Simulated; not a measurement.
A series of calculations on MnGa

### Relaxation

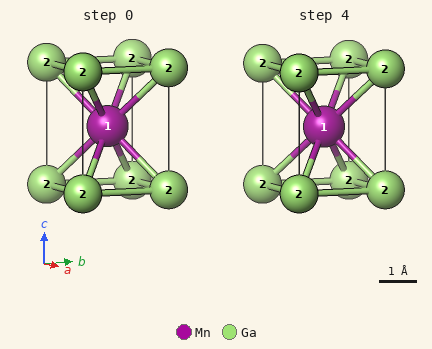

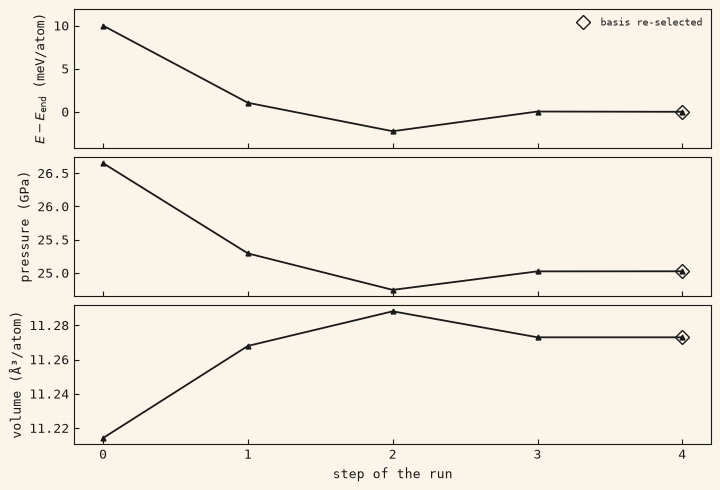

First and last geometry of a relaxation of solid MnGa (set up in P4/mmm), with the history of the run. The picture is a ball-and-stick view of the cell of the calculation, seen slightly off an axis.

Case: relaxed at 25 GPa.

Theory: DFT PBEsol, scalar-relativistic, plane waves, PAW.

Input
```yaml
crystal:
  lattice:
    - [2.5714446369, 0.0, 0.0]
    - [0.0, 2.5714446369, 0.0]
    - [0.0, 0.0, 3.3919121625]
  atoms:
    - { symbol: Mn, position: [0.5, 0.5, 0.5], spin: 2.48 }
    - { symbol: Ga, position: [0.0, 0.0, 0.0] }
basis:
  ecutwfc: 420
kpoints:
  mp_grid: { grid: [16, 16, 12] }
hamiltonian:
  xc: pbesol
scf:
  occupations: { method: gaussian, width: 0.1 }
output:
  forces: true
  stress: true
  eigenvalues: true
  populations: true
magnetization:
  spin_polarized: true
relax:
  adjacent_minimum: "off"
  f_tol: 0.008
  max_steps: 50
  cell: { stress_tol: 0.08, p_target: 25.0 }
```

Launched with:
```bash
dft run input.yaml --threads 1 --pin off --max-ram 1331MiB --backend cpu --events-out ev --progress --plain --runs-dir out
```

> Read the history and describe the run.

It converged. Over 3 accepted moves (4 points after the start) the energy falls by 10.0 meV per atom. With the target pressure of 25 GPa, the enthalpy E + pV changes by −0.8 meV per atom. All forces vanish by symmetry, so only the cell relaxes. The pressure goes from 26.65 to 25.03 GPa. At 1 point the geometry stayed and the basis and grid were re-selected for the new cell (energy shift of less than 0.05 meV per atom at most each time). No atom moves by more than 0.005 Å relative to the cell. The volume changes by +0.5 %, with a = b 2.571 → 2.589 Å (+0.7 %), c 3.392 → 3.364 Å (−0.8 %). Some distances before and after: Ga2–Ga2 2.571 → 2.589 Å, Mn1–Mn1 2.571 → 2.589 Å. The space group stays P4/mmm (No. 123).

### Relaxation

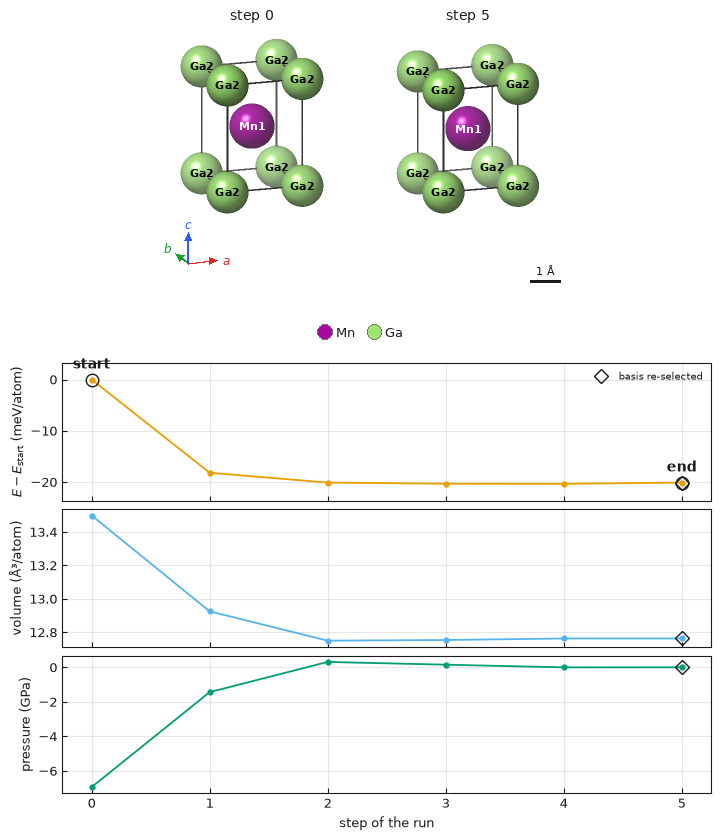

First and last geometry of a relaxation of a crystal of MnGa (set up in P4/mmm), with the history of the run. The picture is a spheres-only view of the cell of the calculation, seen slightly off an axis.

Computed with an electronic-structure code, DFT PBEsol, scalar-relativistic, plane waves, PAW.

Input file:
```yaml
crystal:
  lattice:
    - [2.68382886, 0.0, 0.0]
    - [0.0, 2.68382886, 0.0]
    - [0.0, 0.0, 3.74805996]
  atoms:
    - { symbol: Mn, position: [0.5, 0.5, 0.5], spin: 2.81 }
    - { symbol: Ga, position: [0.0, 0.0, 0.0] }
basis:
  ecutwfc: 420
kpoints:
  mp_grid: { grid: [16, 16, 12] }
hamiltonian:
  xc: pbesol
scf:
  occupations: { method: gaussian, width: 0.1 }
output:
  forces: true
  stress: true
  eigenvalues: true
  populations: true
magnetization:
  spin_polarized: true
relax:
  adjacent_minimum: "off"
  f_tol: 0.005
  max_steps: 80
  cell: { stress_tol: 0.05 }
```

Run as
```bash
dft run input.yaml --threads 1 --pin off --max-ram 1331MiB --backend cpu --events-out ev --progress --plain --runs-dir out
```

Did the run converge, and what did it change?

It converged. After 4 accepted moves (5 points after the start) the energy has fallen by 20.1 meV per atom. All forces vanish by symmetry, so only the cell relaxes. The pressure goes from −6.94 to 0.00 GPa. At 1 point the geometry stayed and the basis and grid were re-selected for the new cell (energy shift of 0.2 meV per atom at most each time). The atoms keep their places relative to the cell (all moves are under 0.005 Å). The volume changes by −5.4 %, with a = b 2.684 → 2.672 Å (−0.4 %), c 3.748 → 3.576 Å (−4.6 %). Some distances before and after: Mn1–Ga2 2.667 → 2.601 Å, Ga2–Ga2 2.684 → 2.672 Å, Mn1–Mn1 2.684 → 2.672 Å. The space group stays P4/mmm (No. 123). The run took of the order of 2.3 core-minutes on a shared host.

| step | E − E(0), meV/atom | pressure, GPa | volume, Å³/atom | note |
| --- | --- | --- | --- | --- |
| 0 | 0.00 | -6.94 | 13.499 |  |
| 1 | -18.17 | -1.43 | 12.925 |  |
| 2 | -20.09 | 0.32 | 12.750 |  |
| 3 | -20.31 | 0.15 | 12.754 |  |
| 4 | -20.34 | 0.00 | 12.763 |  |
| 5 | -20.09 | 0.00 | 12.763 | same geometry, new basis |

### Series

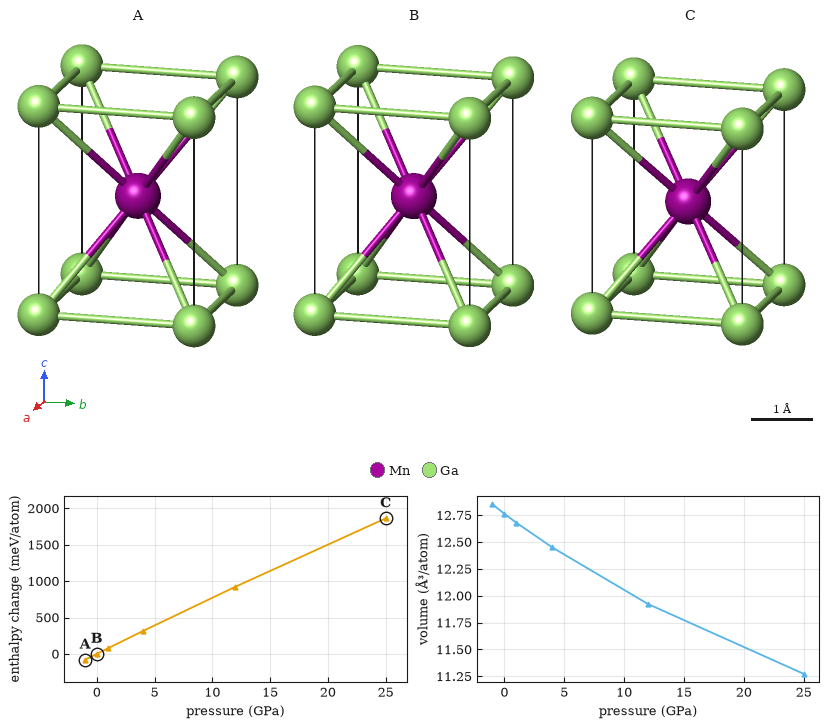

Members of a series of calculations on a crystal of MnGa (set up in P4/mmm), marked on the first curve. A ball-and-stick model of the cell of the calculation, seen slightly off an axis.

Method: DFT PBEsol, scalar-relativistic, plane waves, PAW. Set-up: plane-wave cutoff 420 eV; k-point mesh 16 × 16 × 12; occupations gaussian; smearing width 0.1 eV; collinear spin.

Q: How does the crystal respond to pressure?

A: The structure is relaxed at several pressures. A (pressure −1.0 GPa): enthalpy change −79.9 meV/atom, volume 12.85 Å³ per atom. B (pressure 0.0 GPa): enthalpy change 0.0 meV/atom, volume 12.76 Å³ per atom. C (pressure 25.0 GPa): enthalpy change 1862 meV/atom, volume 11.27 Å³ per atom. The rest compares A with C. The volume changes by −12.3 %, with a = b 2.677 → 2.589 Å (−3.3 %), c 3.588 → 3.364 Å (−6.2 %). Near-neighbour distances before and after: Ga–Mn 2.608 → 2.486 Å, Mn–Mn 2.677 → 2.589 Å, Ga–Ga 2.677 → 2.589 Å.
